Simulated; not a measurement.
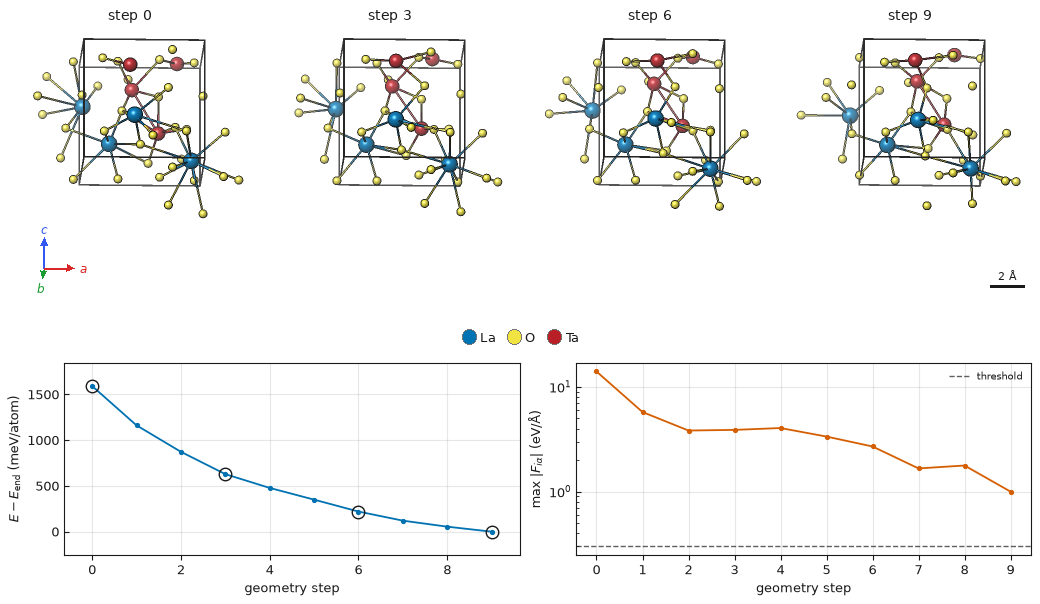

Frames of a relaxation of an amorphous cell of composition LaTaO4 (coarse preliminary run), marked on the history of the run. A ball-and-stick model of the cell of the calculation, seen from a free direction.

Method: DFT PBEsol, scalar-relativistic, plane waves, PAW. (plane-wave cutoff 420 eV; k-point mesh 1 × 1 × 1; occupations gaussian; smearing width 0.1 eV; no spin polarisation; atoms relaxed in a fixed cell; force threshold 0.3 eV/Å; at most 10 steps)

> Describe the path.

The relaxation stopped without meeting its thresholds, so the last structure isn't shown to be converged. It used up its limit of 10 steps. The energy falls by 1592 meV per atom in 9 geometry steps. Largest force component: 14 eV/Å at the start, 1 eV/Å at the end. The atom that moves furthest is an O atom (1.32 Å roughly along [−3 −1 0]). By element the largest moves are O 1.32 Å, La 1.16 Å, Ta 0.76 Å. The cell doesn't change. Among the contacts that change: La–Ta 3.341 → 5.093 Å, La–O 3.541 → 2.026 Å, La–O 3.571 → 2.382 Å, La–O 3.374 → 2.224 Å. New near contacts form: La–O (3.54 → 2.03 Å), O–Ta (2.79 → 1.85 Å), O–Ta (2.81 → 1.80 Å). Bond angles that change, for instance: La–O–Ta 75.9° → 137.1°, La–O–Ta 64.0° → 124.4°, O–La–O 87.5° → 141.9°. From step 0 to 3: a Ta atom moves most (0.54 Å), energy −963 meV per atom. From step 3 to 6: an O atom moves most (0.58 Å), energy −409 meV per atom. From step 6 to 9: an O atom moves most (0.49 Å), energy −220 meV per atom.

Limits of the set-up: the periodic images lie only 7.2 Å apart, so the values are limited by the cell's size.

The PBEsol relaxation behind this (24 atoms in its input) lasted 14 s of wall time on 8 threads of Arm Neoverse V1, with a peak memory of 0.55 GiB. Command: `dft run input.yaml --threads 8 --pin off --max-ram 14336MiB --backend cpu --events-out ev --progress --plain --runs-dir out`. The host was shared with other jobs. The program was a development build.
